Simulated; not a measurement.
## Run report: TiO, single-point calculation

TiO (P-6m2, 2 atoms in the cell), computed with DFT r2SCAN+U, scalar-relativistic, plane waves, PAW, Ueff = 4 eV on Ti d, spin-polarised.

The structure derives from an entry of the Crystallography Open Database. Figures and captions count atoms from 1; the log counts them from 0 in places.

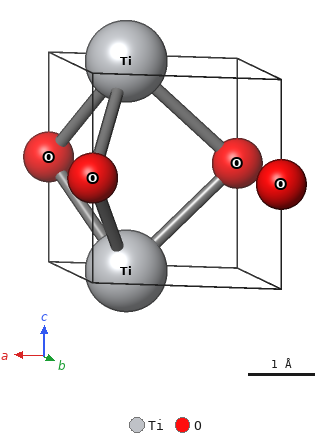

*The structure as given in the input (ball-and-stick view of the cell of the calculation, seen at an oblique angle). An atom can appear more than once, as a periodic image.*

Near neighbours in the periodic cell (some may lie outside the picture): Ti has 6 O at 2.38 Å; O has 6 Ti at 2.38 Å.

## Summary

| quantity | value |
| --- | --- |
| outcome | converged |
| space group (tolerance 0.01 Å) | P-6m2 (187) |
| electrons treated | 18 |
| free energy | −3071.6768 eV |
| Fermi energy | 11.923 eV |
| gap on the k-point mesh | none (metallic) |
| net moment of the cell | 2.00 μB |
| integrated absolute moment | 2.11 μB |
| pressure | −19.65 GPa |
| largest force (length of the vector) | under 0.001 eV/Å |
| hardware | 2 threads of Intel Xeon (Granite Rapids), 192 GiB of memory available, shared host |
| wall time | 3.5 s (CPU time 6.5 s) |
| peak memory | 0.41 GiB |

The electronic state found may not be the lowest one. Notes on the run: no lower state was ruled out.

## The input
```yaml
crystal:
  lattice:
    - [3.0309987015, 0.0, 0.0]
    - [-1.5154993507, 2.6249218743, 0.0]
    - [0.0, 0.0, 3.2377]
  atoms:
    - { symbol: Ti, position: [0.6666666667, 0.3333333333, 0.0], spin: 1.0 }
    - { symbol: O, position: [0.0, 0.0, 0.5] }
basis:
  ecutwfc: 500
kpoints:
  mp_grid: { grid: [6, 6, 6] }
hamiltonian:
  xc: r2scan
  hubbard: { sites: [{ species: Ti, l: d, u_eff: 4.0 }] }
scf:
  occupations: { method: gaussian, width: 0.1 }
  lower_state_search: "off"
output:
  forces: true
  stress: true
  eigenvalues: true
  populations: true
magnetization:
  spin_polarized: true
```

Command:
```bash
dft run input.yaml --threads 2 --pin off --max-ram 5120MiB --backend cpu --events-out ev --progress --plain --runs-dir out
```

## The program's output
```
Ti: projections on atomic orbitals take those of the free atom [Ne] 3s2 3p6 3d2 4s2, of charge +0.00 (hamiltonian.pseudopotentials.projection_atoms); the dataset's partial waves leave at most 4.1e-7 of an orbital's norm unspanned inside its sphere
O: projections on atomic orbitals take those of the free atom [He] 2s2 2p4, of charge +0.00 (hamiltonian.pseudopotentials.projection_atoms); the dataset's partial waves leave at most 1.9e-8 of an orbital's norm unspanned inside its sphere
Engine: dft, x86_64-unknown-linux-gnu
Pseudopotentials: kind: paw
Pseudopotential: Ti, paw, valence charge 12, recommended cutoff 500 eV (meta_gga), Ti.paw
Pseudopotential: O, paw, valence charge 6, recommended cutoff 500 eV (meta_gga), O.paw
Functional definition: r2SCAN
  parameter k0 = 0.174
  parameter k1 = 0.065
  parameter a1 = 4.9479
  exchange = r2scan_x(k0 = k0, k1 = k1, a1 = a1)
  correlation = r2scan_c
Crystal: 2 atoms, lattice volume = 25.760 Å³
Basis set: ecut = 500 eV, 647 PW (Γ), exchange–correlation on 96×96×96 points (64 copies of the dense FFT grid, shifted against one another)
Bands: 14, of which v1, the nominal top of the filled ones, is band 9 counted from 1 (8 counted from 0)
Symmetry: 12 space group operations
Space group: P-6m2 (ITA 187), of the structure as read, at distance tolerance 3.0e-5 Å
Magnetic group: BNS 187.209 (UNI 1439), of the structure as read, at distance tolerance 3.0e-5 Å
k-points: 28 of 216 (time reversal used)
Non-local potential: Ti, projectors of the file, l = 0: 3, l = 1: 2, l = 2: 3, l = 3: 1
Non-local potential: O, projectors of the file, l = 0: 2, l = 1: 2, l = 2: 1
PAW form: soft (Blöchl's): semilocal exchange-correlation on the pseudo side does not see the compensation charge
PAW frozen core: Ti, regenerated for the run's functional (the file was generated under x = pbe(κ = 0.804, μ = 0.2195149727645171), c = pbe(β = 0.06672455060314922))
PAW frozen core: O, regenerated for the run's functional (the file was generated under x = pbe(κ = 0.804, μ = 0.2195149727645171), c = pbe(β = 0.06672455060314922))
PAW one-centre angular grid: Ti, 590 points (default); XC on 160 Gauss nodes
PAW one-centre angular grid: O, 302 points (default); XC on 160 Gauss nodes
Initial density: superposition of atomic densities (chi_scale 0.1, normalization cell, long waves kept (reshape's long-wave potential 0.00 eV rms))
Starting moments: Σ|m| = 1 μB on 1 of 2 sites
Initial wavefunctions: pseudopotential atomic-orbital guess
Functional: x = r2scan, c = r2scan; τ floored in thin density (d = 2e-4 eV/Å³)
SCF iter   1: F=-3069.829729 eV  HF=-3070.504471 eV  |F-HF|=6.75e-1  |Δ(HF+E_count)|=         —  Δρ=5.22e-2 (↑5.22e-2 ↓4.14e-2)  dr2=1.62e0  dr2_τ=1.37e-2  dr2_m=7.10e-2  M=0.869 μB ∫|m|=1.070 μB  β_m=0.30  ethr=3.10e-3  ⟨swp⟩=4.6  Hψ=3873  notcnv=0
preconditioner: auto → none  [metal: Δε(μ)=0.002 eV  Ē_g=9.397 eV  σ=0.100 eV  W_gap=0.01  n_scr=8 (ndim 8)  ℏωp=23.1 eV  f_vac=0.000  D(μ)=4.41/eV (n_scr^D=70)  sad-step TF]
SCF iter   2: F=-3070.933505 eV  HF=-3070.653359 eV  |F-HF|=2.80e-1  |Δ(HF+E_count)|=   1.49e-1  Δρ=2.95e-2 (↑2.95e-2 ↓1.78e-2)  dr2=2.89e-1  dr2_τ=8.29e-3  dr2_m=4.14e-2  M=1.003 μB ∫|m|=1.135 μB  β_m=1.00  ethr=3.10e-3  ⟨swp⟩=2.0  Hψ=1688  notcnv=0  defer=29  κ⁻¹=1.0e0(r=1)
SCF iter   3: F=-3071.242319 eV  HF=-3070.919605 eV  |F-HF|=3.23e-1  |Δ(HF+E_count)|=   2.66e-1  Δρ=2.54e-2 (↑2.54e-2 ↓1.48e-2)  dr2=9.43e-2  dr2_τ=4.56e-3  dr2_m=6.61e-2  M=1.415 μB ∫|m|=1.495 μB  β_m=1.00  ethr=1.60e-3  ⟨swp⟩=2.4  Hψ=1492  notcnv=0  defer=29  κ⁻¹=3.5e-2(r=2)
SCF iter   4: F=-3071.454413 eV  HF=-3071.169750 eV  |F-HF|=2.85e-1  |Δ(HF+E_count)|=   2.50e-1  Δρ=1.31e-2 (↑1.31e-2 ↓1.10e-2)  dr2=1.32e-2  dr2_τ=1.66e-3  dr2_m=2.91e-2  M=1.703 μB ∫|m|=1.752 μB  β_m=1.00  ethr=5.24e-4  ⟨swp⟩=2.7  Hψ=1827  notcnv=0  defer=29  κ⁻¹=1.1e-2(r=3)
SCF iter   5: F=-3071.614334 eV  HF=-3071.358051 eV  |F-HF|=2.56e-1  |Δ(HF+E_count)|=   1.88e-1  Δρ=1.18e-2 (↑1.18e-2 ↓8.49e-3)  dr2=8.07e-3  dr2_τ=1.25e-3  dr2_m=2.21e-2  M=1.921 μB ∫|m|=1.964 μB  β_m=1.00  ethr=7.31e-5  ⟨swp⟩=2.0  Hψ=1872  notcnv=0  defer=30  κ⁻¹=1.6e-3(r=4)
SCF iter   6: F=-3071.665680 eV  HF=-3071.488827 eV  |F-HF|=1.77e-1  |Δ(HF+E_count)|=   1.31e-1  Δρ=6.26e-3 (↑6.26e-3 ↓3.09e-3)  dr2=8.05e-3  dr2_τ=2.28e-4  dr2_m=3.55e-3  M=1.991 μB ∫|m|=2.042 μB  β_m=1.00  ethr=4.48e-5  ⟨swp⟩=2.0  Hψ=1699  notcnv=0  defer=30  κ⁻¹=2.3e-4(r=5)
SCF iter   7: F=-3071.678058 eV  HF=-3071.575766 eV  |F-HF|=1.02e-1  |Δ(HF+E_count)|=   8.69e-2  Δρ=2.67e-3 (↑2.67e-3 ↓1.16e-3)  dr2=1.81e-3  dr2_τ=4.20e-5  dr2_m=3.36e-4  M=1.991 μB ∫|m|=2.053 μB  β_m=1.20  ethr=4.47e-5  ⟨swp⟩=2.4  Hψ=1836  notcnv=0  defer=29
Mixer restart at iter 7: flushing history
spin-set hold released at iteration 7 (site moments contracting): the magnetisation degrees of freedom join the quasi-Newton model from the next iteration; the mixer history was flushed
SCF iter   8: F=-3071.689302 eV  HF=-3071.628778 eV  |F-HF|=6.05e-2  |Δ(HF+E_count)|=   5.30e-2  Δρ=3.22e-3 (↑3.22e-3 ↓1.20e-3)  dr2=2.47e-3  dr2_τ=4.50e-5  dr2_m=3.66e-4  M=1.995 μB ∫|m|=2.062 μB  β_m=1.20  ethr=1.00e-5  ⟨swp⟩=2.3  Hψ=1497  notcnv=0  defer=29  κ⁻¹=1.0e0(r=1)
SCF iter   9: F=-3071.724589 eV  HF=-3071.696621 eV  |F-HF|=2.80e-2  |Δ(HF+E_count)|=   6.78e-2  Δρ=6.13e-3 (↑6.13e-3 ↓2.35e-3)  dr2=8.32e-3  dr2_τ=1.35e-4  dr2_m=8.78e-4  M=2.000 μB ∫|m|=2.080 μB  β_m=1.20  ethr=1.00e-5  ⟨swp⟩=2.0  Hψ=1714  notcnv=0  defer=29  κ⁻¹=1.9e-2(r=2)
SCF iter  10: F=-3071.712799 eV  HF=-3071.690213 eV  |F-HF|=2.26e-2  |Δ(HF+E_count)|=   6.41e-3  Δρ=5.65e-3 (↑5.65e-3 ↓2.15e-3)  dr2=7.41e-3  dr2_τ=1.54e-4  dr2_m=7.70e-4  M=2.000 μB ∫|m|=2.081 μB  β_m=1.20  ethr=1.00e-5  ⟨swp⟩=1.7  Hψ=1297  notcnv=0  defer=29  κ⁻¹=1.3e-2(r=3)
SCF iter  11: F=-3071.675367 eV  HF=-3071.676851 eV  |F-HF|=1.48e-3  |Δ(HF+E_count)|=   1.34e-2  Δρ=2.45e-3 (↑2.45e-3 ↓1.36e-3)  dr2=3.49e-3  dr2_τ=4.98e-5  dr2_m=1.55e-4  M=2.000 μB ∫|m|=2.100 μB  β_m=1.20  ethr=1.00e-5  ⟨swp⟩=2.1  Hψ=1764  notcnv=0  defer=29  κ⁻¹=6.2e-4(r=4)
SCF iter  12: F=-3071.676697 eV  HF=-3071.676498 eV  |F-HF|=1.98e-4  |Δ(HF+E_count)|=   3.53e-4  Δρ=1.01e-3 (↑8.91e-4 ↓1.01e-3)  dr2=4.71e-4  dr2_τ=1.52e-5  dr2_m=6.13e-5  M=2.000 μB ∫|m|=2.101 μB  β_m=1.20  ethr=1.00e-5  ⟨swp⟩=2.2  Hψ=1784  notcnv=0  defer=30  κ⁻¹=5.2e-4(r=5)
SCF iter  13: F=-3071.676888 eV  HF=-3071.676753 eV  |F-HF|=1.35e-4  |Δ(HF+E_count)|=   2.55e-4  Δρ=4.25e-4 (↑4.03e-4 ↓4.25e-4)  dr2=6.47e-5  dr2_τ=2.35e-6  dr2_m=5.80e-6  M=2.000 μB ∫|m|=2.102 μB  β_m=1.20  ethr=2.62e-6  ⟨swp⟩=2.1  Hψ=1217  notcnv=0  defer=29  κ⁻¹=4.7e-4(r=6)
SCF iter  14: F=-3071.676861 eV  HF=-3071.676817 eV  |F-HF|=4.44e-5  |Δ(HF+E_count)|=   6.41e-5  Δρ=2.44e-4 (↑2.44e-4 ↓2.24e-4)  dr2=1.64e-5  dr2_τ=8.50e-7  dr2_m=1.20e-6  M=2.000 μB ∫|m|=2.104 μB  β_m=1.20  ethr=3.60e-7  ⟨swp⟩=2.5  Hψ=1278  notcnv=0  defer=28  κ⁻¹=3.6e-4(r=7)
SCF iter  15: F=-3071.676845 eV  HF=-3071.676840 eV  |F-HF|=4.75e-6  |Δ(HF+E_count)|=   2.29e-5  Δρ=7.74e-5 (↑7.74e-5 ↓6.03e-5)  dr2=1.66e-6  dr2_τ=6.10e-8  dr2_m=1.72e-7  M=2.000 μB ∫|m|=2.105 μB  β_m=1.20  ethr=9.11e-8  ⟨swp⟩=2.0  Hψ=1264  notcnv=0  defer=29  κ⁻¹=5.3e-5(r=8)
SCF iter  16: F=-3071.676846 eV  HF=-3071.676844 eV  |F-HF|=1.50e-6  |Δ(HF+E_count)|=   4.50e-6  Δρ=2.64e-5 (↑2.36e-5 ↓2.64e-5)  dr2=2.26e-7  dr2_τ=5.85e-9  dr2_m=2.21e-8  M=2.000 μB ∫|m|=2.105 μB  β_m=1.20  ethr=9.22e-9  ⟨swp⟩=2.0  Hψ=1261  notcnv=0  defer=30  κ⁻¹=5.4e-6(r=8)
SCF iter  17: F=-3071.676846 eV  HF=-3071.676845 eV  |F-HF|=4.71e-7  |Δ(HF+E_count)|=   8.31e-7  Δρ=2.25e-5 (↑2.25e-5 ↓7.90e-6)  dr2=7.31e-8  dr2_τ=3.28e-9  dr2_m=3.07e-8  M=2.000 μB ∫|m|=2.105 μB  β_m=1.20  ethr=5.56e-10  ⟨swp⟩=6.9  Hψ=3431  notcnv=0  κ⁻¹=2.6e-6(r=8)
iter 18 did not close the SCF: its close was put off for a magnetic moment that had not settled (scf_convergence_deferred on its scf_iter line)
SCF iter  18: F=-3071.676845 eV  HF=-3071.676845 eV  |F-HF|=1.06e-7  |Δ(HF+E_count)|=   2.63e-9  Δρ=1.06e-5 (↑1.06e-5 ↓2.10e-6)  dr2=1.66e-8  dr2_τ=6.25e-10  dr2_m=5.66e-9  M=2.000 μB ∫|m|=2.105 μB  β_m=1.20  ethr=4.06e-10  ⟨swp⟩=4.9  Hψ=3126  notcnv=0  κ⁻¹=2.3e-7(r=8)
SCF iter  19: F=-3071.676845 eV  HF=-3071.676845 eV  |F-HF|=3.31e-8  |Δ(HF+E_count)|=   1.97e-8  Δρ=2.60e-6 (↑2.60e-6 ↓1.55e-6)  dr2=1.72e-9  dr2_τ=5.72e-11  dr2_m=2.39e-10  M=2.000 μB ∫|m|=2.105 μB  ethr=9.20e-11  ⟨swp⟩=1.4  Hψ=2294  notcnv=0
the SCF closed 44.01 meV above the free energy of iteration 9 of the SCF that came to this state, or of a state that it met there and left: the closed state is not the lowest of this functional
SCF 1 converged in 19 iterations: F = -3071.676845 eV  dr2 = 1.72e-9
  greatest PAW one-centre occupation: 1.003 electrons in one spin orbital (limit 2), on the Ti atom at site 0 (counted from 0), in its partial waves of l = 1
```

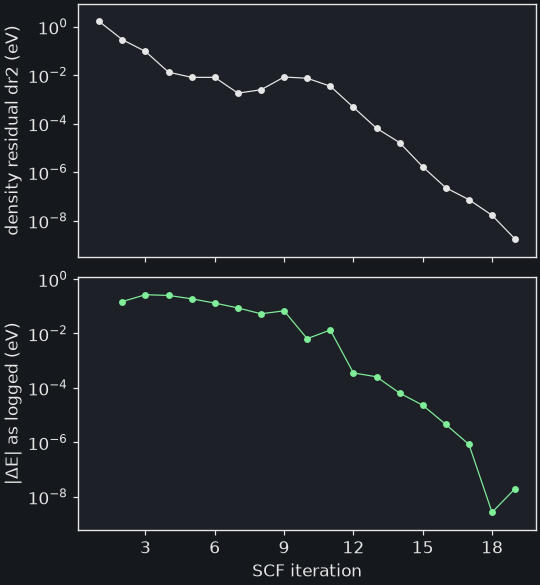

*Convergence of the self-consistent field: density residual dr2 and size of the energy change against the SCF iteration.*

The residual comes down, with one marked jump up, by a factor of about 3, at step 9.

```
this state was not tested for a lower state beside it, because the mixer in use, unlike msr1, does not test its closes by its own steps (another_mixer; see scf.mixing.algorithm and scf.lower_state_search)
SCF converged after 19 iterations
Magnetization: 2.0000 μB (10.0000 up, 8.0000 down)
Absolute magnetization: 2.1055 μB (∫|ρ↑−ρ↓|, with the PAW one-centre terms)
Spin contamination: 0.0251 ħ² per cell (⟨S²⟩ above its minimum at these occupations)
Per-site moments (μB) at R_I (Å): [(1.4589705549202914, 0.9833599458457081), (-0.04159147647038962, 0.9833599458457081)]
Free energy (F): -3071.676845 eV
Harris-Foulkes:  -3071.676845 eV  (|F-HF|=3.31e-8)
Internal energy: -3071.669982 eV  (E = F + TS)
E sigma→0 (E₀):  -3071.673414 eV
Entropy (-TS):   -0.006863 eV (-3.432 meV/atom)
Fermi energy:    11.923433 eV
--- Per-component energies (eV) ---
  E_band       = -188.527265
  E_kinetic    = 444.659423
  E_local      = -1118.963509  (includes V_loc(G=0)·N_el)
  E_nonlocal   = 58.123002
  E_hartree    = 433.934645
  E_xc         = -165.551973
  E_vxc        = -237.759049  (∫ρ·V_xc dr)
  E_hubbard    = 2.162286  (on-site DFT+U / exact-exchange correction)
  E_vhub       = -0.696876  (the Hubbard potential's part of the band-sum identity)
  E_paw        = -1217.578882  (= ΣΔE_a)
  E_vpaw       = -218.089874  (= ΣTr[D̂ρ^β])
  E_aug_tail   = 0.001181  (compensation charges beyond the density's cutoff)
  E_vtau       = 16.329028  (kinetic-family band-sum trace: ∫τ·v_τ [+ j·A + Jᵃ·Aᵃ] dr)
  E_ewald      = -1508.170757
  E_core_change = -0.285398  (= ΣΔE_core)
  E_smearing   = -0.006863  (= −TS)
  E_closure    = -0.000000  (closes the sum)
  Σ components = -3071.676845   (vs F -3071.676845, Δ=0.00e0)
--- Forces (eV/Å), atoms counted from 1 ---
  atom   1  Ti     0.00000000    -0.00000000     0.00000000
  atom   2  O      0.00000000    -0.00000000     0.00000000
  max |Σ_I F_I| component: 5.78e-17 eV/Å
--- Stress (GPa, compression-positive) ---
      -11.790535       0.000000       0.000000
        0.000000     -11.790535       0.000000
        0.000000       0.000000     -35.357353
  P = ⅓ Tr σ = -19.6461 GPa (-196.461 kbar)
--- Band table (eV; the first three rows and the last of 56) ---
  k-point 0 ↑: bands = ["-49.0090", "-24.1723", "-24.0438", "-24.0438", "-8.4804", "7.7011", "7.7745", "7.7745", "8.1384", "11.6377", "11.6377", "12.2936", "14.9354", "14.9354"]
  k-point 1 ↑: bands = ["-49.0063", "-24.2114", "-24.0414", "-24.0414", "-8.3529", "6.0932", "7.9389", "7.9389", "9.4828", "11.2927", "11.2927", "13.0835", "14.9763", "14.9763"]
  k-point 2 ↑: bands = ["-49.0009", "-24.2884", "-24.0365", "-24.0365", "-8.0869", "4.6501", "8.3655", "8.3655", "10.5399", "10.5707", "10.5707", "14.9796", "14.9796", "14.9854"]
  k-point 27 ↓: bands = ["-46.9651", "-22.9353", "-21.9036", "-21.8835", "-7.5890", "6.3117", "6.4999", "7.1445", "15.1117", "15.5806", "16.6517", "17.0197", "17.5664", "20.7827"]
Occupation matrices written to [file]
--- Löwdin populations: 2 sites ---
  site symbol       q [e]    m [muB]
     0     Ti     10.9353     2.0323
     1      O      6.9575    -0.0654
  spilling = 0.005954 (of n_electrons = 18.000000)
```

## File populations.tsv
```
# site	symbol	l	j	q_up	q_dn
# orbitals = lowdin
# n_electrons = 18.000000
# spilling = 0.005954
# projection_atom_Ti: [Ne] 3s2 3p6 3d2 4s2
# projection_atom_O: [He] 2s2 2p4
0	Ti	0_3S	-	0.975984	0.972492
0	Ti	0_4S	-	0.278174	0.199906
0	Ti	1_3P	-	2.996619	2.993803
0	Ti	2_3D	-	2.233013	0.285297
1	O	0_2S	-	0.916720	0.906849
1	O	1_2P	-	2.529342	2.604634
```

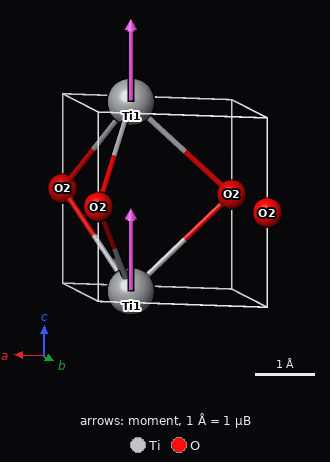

*Magnetic moments of the sites as pink arrows (ball-and-stick view of the cell of the calculation, seen at an oblique angle; atoms are numbered from 1 in the order of the input); small moments hardly show. The run is collinear, so the axis drawn is arbitrary.*

Site moments: Ti1 (1.46 μB). They are counted near the atoms and needn't add up to the moment of the cell.

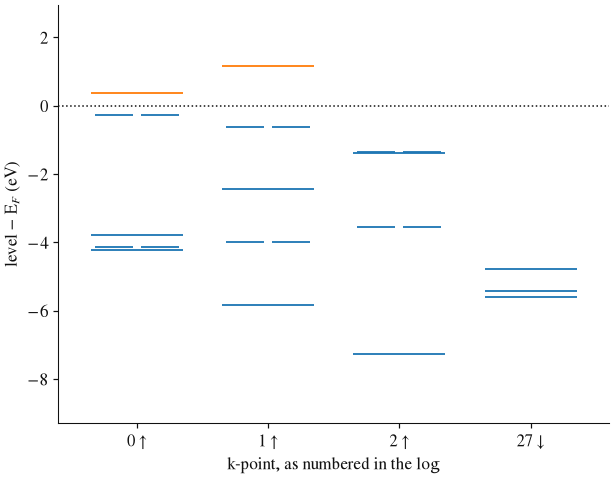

*Kohn–Sham levels near the Fermi level (dotted) at the few k-points that the log prints; levels within 0.02 eV of each other stand side by side.*

The system is metallic on the full mesh.
